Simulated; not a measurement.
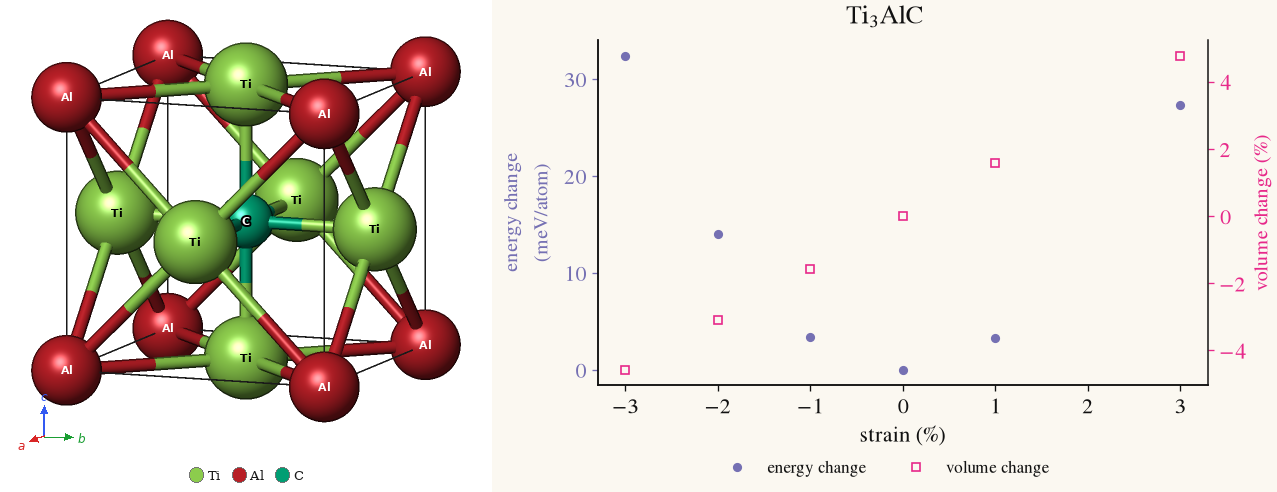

The plot gives the computed energy change and volume change against strain for Ti₃AlC, space group Pm-3m (No. 221). The cell is drawn beside the plot.

Cell as given: a = 4.179 Å, b = 4.179 Å, c = 4.179 Å, α = 90.00°, β = 90.00°, γ = 90.00°; 5 atoms.

How it was computed, with an electronic-structure code: energy, stress and cell of a relaxed crystal along a series of strains, atoms and what the cell freedom names relaxed within the symmetry; plane waves with PAW datasets, Γ-centred k mesh; energies extrapolated to zero smearing. Level: PBE, no spin polarisation.

```csv
setting,value
wave cutoff,420 eV
k mesh,8×8×8
occupations,Gaussian
smearing width,0.1 eV
strain kind,biaxial in the ab plane
cell freedom,length and tilt of c free
```

The point at strain 2 % is left out of the plot. What does the calculation give there?

```json
{"strain (%)": "2", "energy change (meV/atom)": "12.56", "volume change (%)": "3.18"}
```

Time and hardware: 7 timed runs behind this (inputs of 5 atoms) needed 4.1 to 37 s of wall time each (median 36 s), on one thread of Arm Neoverse V2 or Intel Xeon at 2.7 GHz. The hosts were shared, and the program was a development build.
